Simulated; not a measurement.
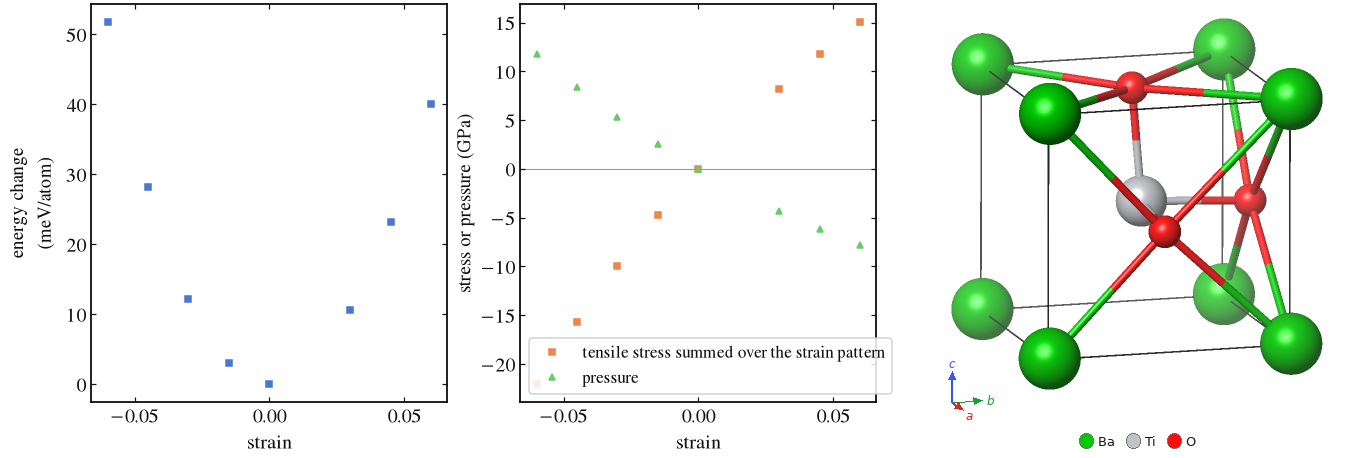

The plot gives the computed energy change, tensile stress summed over the strain pattern and pressure against strain for BaTiO₃, space group R3m (No. 160). The cell is drawn beside the plot.

Starting cell:
```
CELL_PARAMETERS angstrom
2.86307 1.65299 2.35630
-2.86307 1.65299 2.35630
0.00000 -3.30599 2.35630
ATOMIC_POSITIONS crystal
Ba 0.00495 0.00495 0.00495
Ti 0.51919 0.51919 0.51919
O 0.48839 0.48839 0.97777
O 0.48839 0.97777 0.48839
O 0.97777 0.48839 0.48839
```

How it was computed, with an electronic-structure code: homogeneous strain of a crystal along one Voigt pattern with engineering shear, fractional coordinates fixed, by plane-wave density functional theory with PAW datasets, free energies less that of the undisturbed cell, pressure positive in compression; scalar-relativistic. Level: PBE, no spin polarisation.

- wave cutoff: 420 eV
- k mesh: 6×6×6
- occupations: Gaussian
- smearing width: 0.05 eV
- k shift: (0, 0, 0) (mesh steps)
- start: relaxed
- strain pattern: (1, 0, 0, 0, 0, 0) (xx yy zz yz xz xy with engineering shear)

The points at strain 0.0150 and 0.0525 are left out of the plot. What values does the calculation give there?

| strain | energy change (meV/atom) | tensile stress summed over the strain pattern (GPa) | pressure (GPa) |
| --- | --- | --- | --- |
| 0.0150 | 2.75 | 4.3 | −2.3 |
| 0.0525 | 31.10 | 13.5 | −7.0 |

Cost: 10 of the runs behind this (PBE single point; inputs of 5 atoms) took 6.5 to 14 s of wall time each (median 10 s), on one thread of Arm Neoverse V2. Launch command: `dft run input.yaml --threads 1 --pin off --max-ram 2560MiB --backend cpu --events-out ev --progress --plain --runs-dir out`. The hosts were shared, and the program was a development build.
